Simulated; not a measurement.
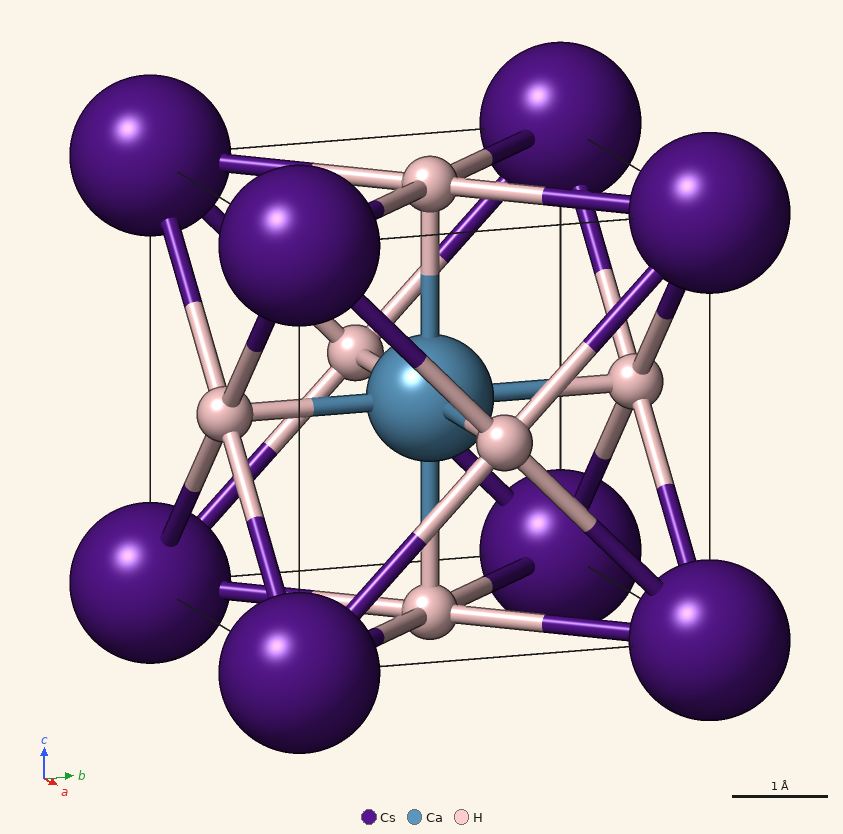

Ball-and-stick representation of a periodic structure, projected slightly off an axis. The outline marks the unit cell.

CsCaH3, a = 4.604 Å, b = 4.604 Å, c = 4.622 Å, α = 90.00°, β = 90.00°, γ = 90.00°. Strictly the space group is P4/mmm (No. 123, within 0.01 Å). It is a distorted form of a primitive cubic structure, space group Pm-3m (No. 221) within 0.25 Å: cubic perovskite. It derives from a structure listed in the Materials Project. The cell was then strained or its atoms displaced on purpose. It went into a calculation with the program.

This one geometry was computed with an electronic-structure code (DFT, plane waves, PAW) at three levels of theory: PBE, r2SCAN and HSE06. It was relaxed with r2SCAN and then strained.

### How does the band gap change with the level of theory?

PBE: a gap of 3.14 eV, indirect, though the smallest direct gap is only 4 meV larger; r2SCAN: a gap of 3.64 eV, indirect, though the smallest direct gap is only 5 meV larger; HSE06: a gap of 4.30 eV, indirect, though the smallest direct gap is only 4 meV larger.

### Collect the results in a table.

| level | cutoff (eV) | k-mesh of the run's cell | gap (eV) | pressure (GPa) |
| --- | --- | --- | --- | --- |
| PBE | 420 | 6×6×6 | 3.14 | 0.2 |
| r2SCAN | 500 | 6×6×6 | 3.64 | -0.1 |
| HSE06 | 420 | 4×4×4 | 4.30 | 0.0 |

Gaps are taken on the k-mesh, the band path or extra points of each run.

Wall times with 5 atoms in the input: PBE single point, 1.4 s; r2SCAN single point, 3.8 s; HSE06 single point, 30 s. They ran on 4 threads of Arm Neoverse V1. Launch command: `dft run input.yaml --threads 4 --pin off --max-ram 4608MiB --backend cpu --events-out ev --progress --plain --runs-dir out`. This isn't a like-for-like benchmark. The hosts were shared, so the times are rough. The program was a development build.
